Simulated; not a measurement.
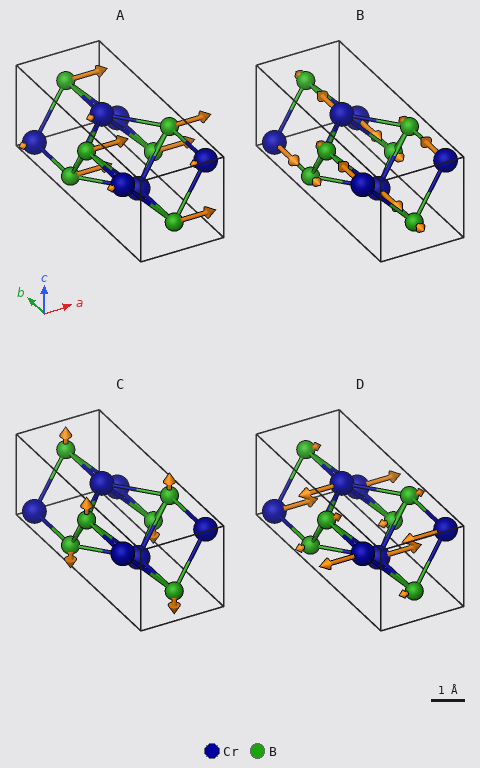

Four optical modes of a crystal of CrB at the zone centre, in no order. Displacements are drawn as orange arrows; their common scale and sign are arbitrary. The picture is a ball-and-stick view of the conventional cell (2 times the calculation's cell), seen from a free direction. Lengths and directions refer to the drawn axes.

The calculation used an electronic-structure code, DFT PBE, scalar-relativistic, plane waves, PAW. (plane-wave cutoff 420 eV; k-point mesh 16 × 16 × 16; occupations fermi dirac; smearing width 0.15 eV; no spin polarisation)

The frequencies depend somewhat on the k-mesh and the smearing.

Rank the modes by frequency, softest first.

Answer. D (283 cm⁻¹), B (349 cm⁻¹), A (621 cm⁻¹), C (809 cm⁻¹). D, B₁g: All motion is along a; atoms of one kind move against one another, with no net shift of any sublattice; the kinetic energy is shared as Cr 99 %, B 1 %. B, A_g: All motion is along b; atoms of one kind move against one another, with no net shift of any sublattice; the kinetic energy is shared as Cr 98 %, B 2 %. A, B₃u: The B sublattice moves against the Cr sublattice, along a; the kinetic energy is shared as B 83 %, Cr 17 %. C, B₃g: The Cr atoms hardly move; all motion is along c; atoms of one kind move against one another, with no net shift of their sublattice; it stretches the shortest B–B bonds (1.78 Å); the kinetic energy is shared as B 99 %, Cr 1 %. The crystal is metallic in this run.

Limits of the set-up: an element that often carries a moment was run without spin polarisation.

Time and hardware: the PBE phonon run behind this needed 22 min (wall time) on one thread of Intel Xeon at 2.5 GHz (Skylake/Cascade Lake), with a peak memory of 1.6 GiB. The command was `dft run input.yaml --threads 1 --pin off --max-ram 2560MiB --backend cpu --events-out ev --progress --plain --runs-dir out`. The host was shared, so the time is rough. The program was a development build.
